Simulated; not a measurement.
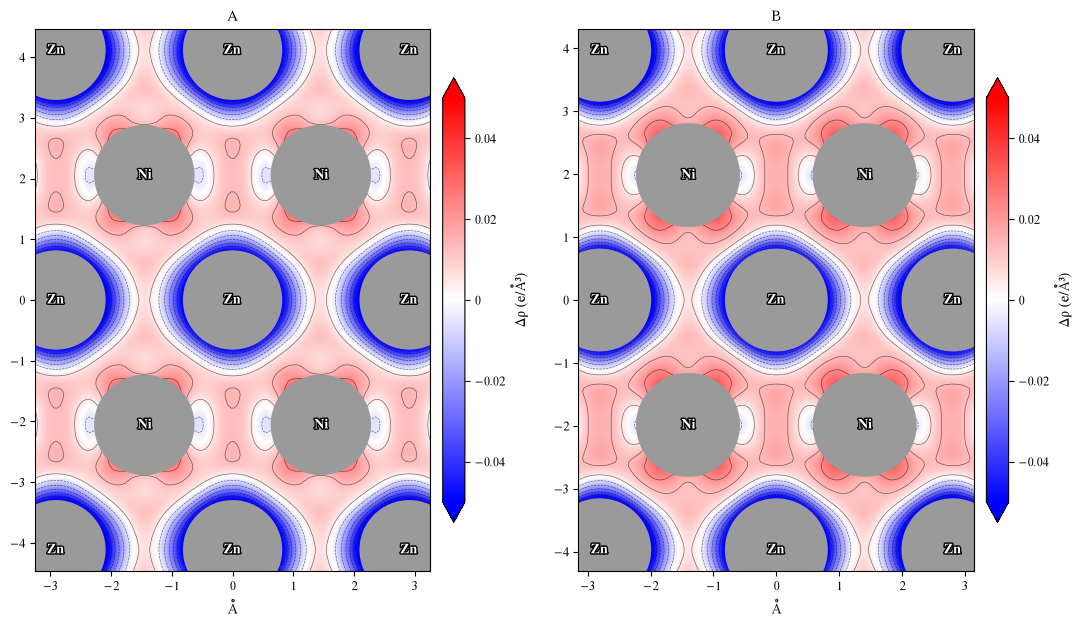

ZnNi: deformation density on the (011̄) plane of the conventional cell at two volumes, with the same fractional coordinates and one colour scale. Grey discs cover the cores. Panel B has 90 % of the volume of panel A.

Space group Pm-3m; spin-polarised.

These are results of DFT PBE, scalar-relativistic, plane waves, PAW, not measurements.

Q: What changes between the database cell and the scaled one?

A: From A to B, Ni–Zn goes from 2.52 to 2.43 Å, and Δρ at its midpoint from +0.008 to +0.011 e/Å³. From A to B, Zn–Zn goes from 2.91 to 2.81 Å, and Δρ at its midpoint from +0.006 to +0.005 e/Å³. From A to B, Ni–Ni goes from 2.91 to 2.81 Å, and Δρ at its midpoint from +0.013 to +0.015 e/Å³. The pressure is −3 GPa in A and 16 GPa in B. The rearranged charge is 0.13 e an atom in A and 0.14 e in B.

Time and hardware: two timed runs behind this (inputs of 2 atoms) needed 19 s of wall time each, on 2 threads of Arm Neoverse N1. The hosts were shared with other jobs. The program was a development build.
